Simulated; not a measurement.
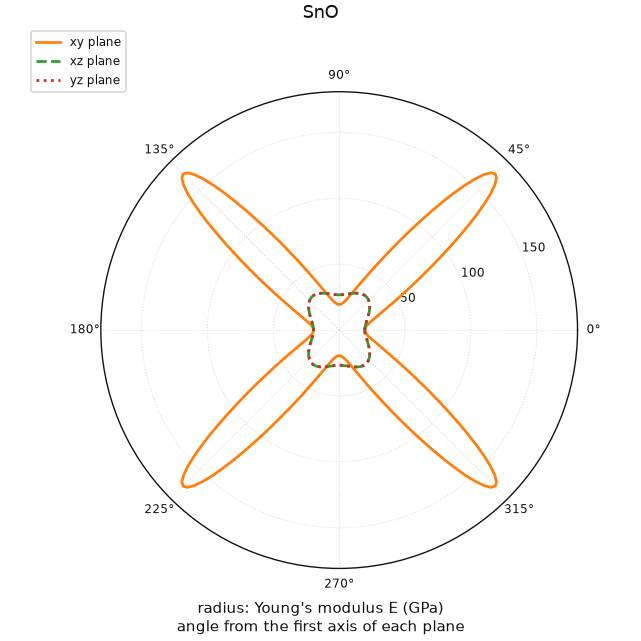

Caption: Young's modulus as a function of direction in the xy, xz and yz planes for SnO, space group P4/nmm (No. 129).

Over all directions E runs from 19.4 to 167.5 GPa, a ratio of 8.6, a strong anisotropy. E is 19.4 GPa along x, 19.4 GPa along y and 26.7 GPa along z, and 66.3 GPa along the body diagonal x + y + z. The Hill averages are K = 36.7 GPa and G = 23.8 GPa; K/G = 1.54.

Computed with an electronic-structure code: plane-wave DFT, no spin polarisation; elastic constants in Voigt order on the axes of the given cell. Level: PBEsol.

- k mesh: 6×6×5
- occupations: fixed
- potentials: built-in PAW
- wave cutoff: 420 eV
- density cutoff: 1680 eV
- program settings: xc grid level 2, xc grid task forces

Structure:
```
CELL_PARAMETERS angstrom
3.81370 0.00000 0.00000
0.00000 3.81370 0.00000
0.00000 0.00000 4.88691
ATOMIC_POSITIONS crystal
Sn 0.50000 0.00000 0.76463
Sn 0.00000 0.50000 0.23537
O 0.00000 0.00000 0.00000
O 0.50000 0.50000 0.00000
```

Input file:
```
crystal:
  lattice:
    - [3.81369522, 0.0, 0.0]
    - [0.0, 3.81369522, 0.0]
    - [0.0, 0.0, 4.8869133]
  atoms:
    - { symbol: Sn, position: [0.5, 0.0, 0.76462614] }
    - { symbol: Sn, position: [0.0, 0.5, 0.23537386] }
    - { symbol: O, position: [0.0, 0.0, 0.0] }
    - { symbol: O, position: [0.5, 0.5, 0.0] }
hamiltonian:
  xc: pbesol
  pseudopotentials: { kind: paw }
kpoints:
  mp_grid: { grid: [6, 6, 5] }
scf:
  occupations: { method: fixed }
output:
  forces: true
  stress: true
elastic:
  mode: relaxed_ion
  stencil: two_point
```

Launched with:
```bash
dft run input.yaml --threads 2 --pin off --max-ram 5120MiB --backend cpu --events-out ev --progress --plain --runs-dir out
```

Run time: the PBEsol elastic-constant run behind this (4 atoms in its input) took 3.5 min of wall time on 2 threads of Intel Xeon at 2.5 GHz (Skylake/Cascade Lake), with a peak memory of 0.45 GiB. The host was shared, and the program was a development build.
